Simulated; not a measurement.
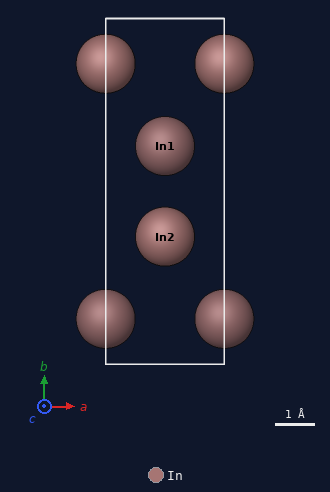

The structure (spheres-only view of the cell 2 times as large as that of the calculation, set on its symmetry axes, along the c axis; atoms are numbered from 1 in the order of the input).

## What a change does: single-point calculation on In

System: In (C2/c, 2 atoms in the cell).
Method of run A: DFT PBE, scalar-relativistic, plane waves, PAW, no spin polarisation.

The structure was made by swapping elements on the sites of another compound; it need not be a known phase. Text and figures count atoms from 1; the logs count them from 0 in places.

Input file, run A:
```yaml
crystal:
  lattice:
    - [1.5332205531, -4.4638557897, 0.0]
    - [1.5332205531, 4.4638557897, 0.0]
    - [-0.130207342, 0.0, 3.691624813]
  atoms:
    - { symbol: In, position: [0.869, 0.131, 0.25] }
    - { symbol: In, position: [0.131, 0.869, 0.75] }
basis:
  ecutwfc: 420
kpoints:
  mp_grid: { grid: [14, 14, 12] }
hamiltonian:
  xc: pbe
scf:
  occupations: { method: gaussian, width: 0.1 }
output:
  forces: true
  stress: true
  eigenvalues: true
  populations: true
  write_density: true
  write_potential: true
  elf: true
  volumetric_format: npy
```

Launched with:
```bash
dft run input.yaml --threads 1 --pin off --max-ram 1331MiB --backend cpu --events-out ev --progress --plain --runs-dir out
```

Hardware: 1 thread of an x86-64 CPU, shared host.

Output, shortened to warnings, some set-up lines, iterations and results (run A):
```
Basis set: ecut = 420 eV, 969 PW (Γ), exchange–correlation on 64×64×50 points (8 copies of the dense FFT grid, shifted against one another)
Symmetry: 4 space group operations
k-points: 639 of 2352
Initial density: superposition of atomic densities (neutral atoms: chi_scale 0, normalization atom), corrected by the library's trained network
[...]
SCF iter   1: F=—  HF=-11195.548585 eV  |F-HF|=—  |Δ(HF+E_count)|=         —  Δρ=1.07e-3  dr2=8.33e-4  ethr=1.77e-3  ⟨swp⟩=5.6  Hψ=53445  notcnv=0
SCF iter   2: F=—  HF=-11195.547019 eV  |F-HF|=—  |Δ(HF+E_count)|=   1.57e-3  Δρ=5.77e-4  dr2=3.55e-4  ethr=3.20e-6  ⟨swp⟩=2.0  Hψ=22425  notcnv=0
SCF iter   3: F=—  HF=-11195.547030 eV  |F-HF|=—  |Δ(HF+E_count)|=   1.17e-5  Δρ=3.59e-4  dr2=7.74e-5  ethr=1.36e-6  ⟨swp⟩=2.8  Hψ=19104  notcnv=0
SCF iter   4: F=—  HF=-11195.547022 eV  |F-HF|=—  |Δ(HF+E_count)|=   8.73e-6  Δρ=1.61e-4  dr2=1.10e-5  ethr=2.98e-7  ⟨swp⟩=2.1  Hψ=12898  notcnv=0
SCF iter   5: F=—  HF=-11195.547017 eV  |F-HF|=—  |Δ(HF+E_count)|=   4.34e-6  Δρ=3.42e-5  dr2=4.82e-7  ethr=4.24e-8  ⟨swp⟩=2.0  Hψ=19081  notcnv=0
SCF iter   6: F=-11195.547017 eV  HF=-11195.547017 eV  |F-HF|=6.78e-8  |Δ(HF+E_count)|=   2.86e-8  Δρ=1.40e-5  dr2=7.65e-8  ethr=3.85e-10  ⟨swp⟩=9.9  Hψ=71875  notcnv=0
SCF 1 converged in 6 iterations: F = -11195.547017 eV  dr2 = 7.65e-8
SCF converged after 6 iterations
Free energy (F): -11195.547017 eV
Harris-Foulkes:  -11195.547017 eV  (|F-HF|=6.78e-8)
Internal energy: -11195.542789 eV  (E = F + TS)
E sigma→0 (E₀):  -11195.544903 eV
Entropy (-TS):   -0.004228 eV (-2.114 meV/atom)
Fermi energy:    10.776285 eV
--- Per-component energies (eV) ---
  E_band       = -37.901907
  E_kinetic    = 485.036355
  E_local      = -2150.214740  (includes V_loc(G=0)·N_el)
  E_nonlocal   = 732.222401
  E_hartree    = 847.814203
  E_xc         = -432.516219
  E_vxc        = -200.830010  (∫ρ·V_xc dr)
  E_paw        = -8305.386690  (= ΣΔE_a)
  E_vpaw       = -599.758917  (= ΣTr[D̂ρ^β])
  E_aug_tail   = 0.000051  (compensation charges beyond the density's cutoff)
  E_ewald      = -2372.498150
  E_smearing   = -0.004228  (= −TS)
  E_closure    = 0.000000  (closes the sum)
  Σ components = -11195.547017   (vs F -11195.547017, Δ=0.00e0)
--- Forces (eV/Å), atoms counted from 1 ---
  atom   1  In     0.00000000     0.21592878    -0.00000000
  atom   2  In    -0.00000000    -0.21592878     0.00000000
  max |Σ_I F_I| component: 0.00e0 eV/Å
--- Stress (GPa, compression-positive) ---
        5.119663       0.000000       0.008553
        0.000000       5.367951       0.000000
        0.008553       0.000000       4.444006
  P = ⅓ Tr σ = 4.9772 GPa (49.772 kbar)
--- Löwdin populations: 2 sites ---
  site symbol       q [e]
     0     In     12.9828
     1     In     12.9828
  spilling = 0.001327 (of n_electrons = 26.000000)
```

The input of run B differs as follows (lines with − go, lines with + come):
```diff
-  mp_grid: { grid: [14, 14, 12] }
+  mp_grid: { grid: [6, 6, 6] }
-  populations: true
-  write_density: true
-  write_potential: true
-  elf: true
-  volumetric_format: npy
```

How does run B compare with run A?

The free energy of run B is 3.6 meV per atom higher, which measures how much it depends on this numerical setting. The largest force goes from 0.216 to 0.182 eV/Å. The number of SCF iterations is the same. The irreducible k-points go from 639 to 68.

Output, shortened to warnings, some set-up lines, iterations and results (run B):
```
Basis set: ecut = 420 eV, 969 PW (Γ), exchange–correlation on 64×64×50 points (8 copies of the dense FFT grid, shifted against one another)
Symmetry: 4 space group operations
k-points: 68 of 216
Initial density: superposition of atomic densities (neutral atoms: chi_scale 0, normalization atom), corrected by the library's trained network
[...]
SCF iter   1: F=—  HF=-11195.541793 eV  |F-HF|=—  |Δ(HF+E_count)|=         —  Δρ=1.35e-3  dr2=1.84e-3  ethr=1.77e-3  ⟨swp⟩=5.6  Hψ=5666  notcnv=0
SCF iter   2: F=—  HF=-11195.540025 eV  |F-HF|=—  |Δ(HF+E_count)|=   1.77e-3  Δρ=7.61e-4  dr2=7.63e-4  ethr=7.09e-6  ⟨swp⟩=2.3  Hψ=2420  notcnv=0
SCF iter   3: F=—  HF=-11195.539947 eV  |F-HF|=—  |Δ(HF+E_count)|=   7.82e-5  Δρ=4.60e-4  dr2=1.07e-4  ethr=2.94e-6  ⟨swp⟩=2.9  Hψ=2031  notcnv=0
SCF iter   4: F=—  HF=-11195.539915 eV  |F-HF|=—  |Δ(HF+E_count)|=   3.17e-5  Δρ=1.79e-4  dr2=1.59e-5  ethr=4.12e-7  ⟨swp⟩=2.2  Hψ=2033  notcnv=0
SCF iter   5: F=—  HF=-11195.539914 eV  |F-HF|=—  |Δ(HF+E_count)|=   1.63e-6  Δρ=6.60e-5  dr2=1.54e-6  ethr=6.12e-8  ⟨swp⟩=2.0  Hψ=2027  notcnv=0
SCF iter   6: F=-11195.539913 eV  HF=-11195.539913 eV  |F-HF|=2.85e-8  |Δ(HF+E_count)|=   3.66e-7  Δρ=1.06e-5  dr2=5.97e-8  ethr=3.85e-10  ⟨swp⟩=4.5  Hψ=4885  notcnv=0
SCF 1 converged in 6 iterations: F = -11195.539913 eV  dr2 = 5.97e-8
SCF converged after 6 iterations
Free energy (F): -11195.539913 eV
Harris-Foulkes:  -11195.539913 eV  (|F-HF|=2.85e-8)
Internal energy: -11195.533293 eV  (E = F + TS)
E sigma→0 (E₀):  -11195.536603 eV
Entropy (-TS):   -0.006621 eV (-3.310 meV/atom)
Fermi energy:    10.524975 eV
--- Per-component energies (eV) ---
  E_band       = -37.950050
  E_kinetic    = 485.058669
  E_local      = -2150.193504  (includes V_loc(G=0)·N_el)
  E_nonlocal   = 732.235098
  E_hartree    = 847.811526
  E_xc         = -432.475404
  E_vxc        = -200.785151  (∫ρ·V_xc dr)
  E_paw        = -8305.471580  (= ΣΔE_a)
  E_vpaw       = -599.898927  (= ΣTr[D̂ρ^β])
  E_aug_tail   = 0.000051  (compensation charges beyond the density's cutoff)
  E_ewald      = -2372.498150
  E_smearing   = -0.006621  (= −TS)
  E_closure    = 0.000000  (closes the sum)
  Σ components = -11195.539913   (vs F -11195.539913, Δ=0.00e0)
--- Forces (eV/Å), atoms counted from 1 ---
  atom   1  In     0.00000000     0.18158330    -0.00000000
  atom   2  In    -0.00000000    -0.18158330     0.00000000
  max |Σ_I F_I| component: 2.78e-17 eV/Å
--- Stress (GPa, compression-positive) ---
        5.349733       0.000000      -0.039320
        0.000000       4.503053       0.000000
       -0.039320       0.000000       4.770695
  P = ⅓ Tr σ = 4.8745 GPa (48.745 kbar)
```

The two runs side by side:

```csv
quantity,run A,run B
outcome,converged,converged
free energy per atom (eV),−5597.7735,−5597.7700
"energy per atom, smearing taken to zero (eV)",−5597.7725,−5597.7683
gap on the mesh (eV),0.00,0.00
pressure (GPa),4.98,4.87
largest force (eV/Å),0.216,0.182
SCF iterations,6,6
irreducible k-points,639,68
plane waves at Γ,969,969
wall time (shared host),70 s,6.3 s
```
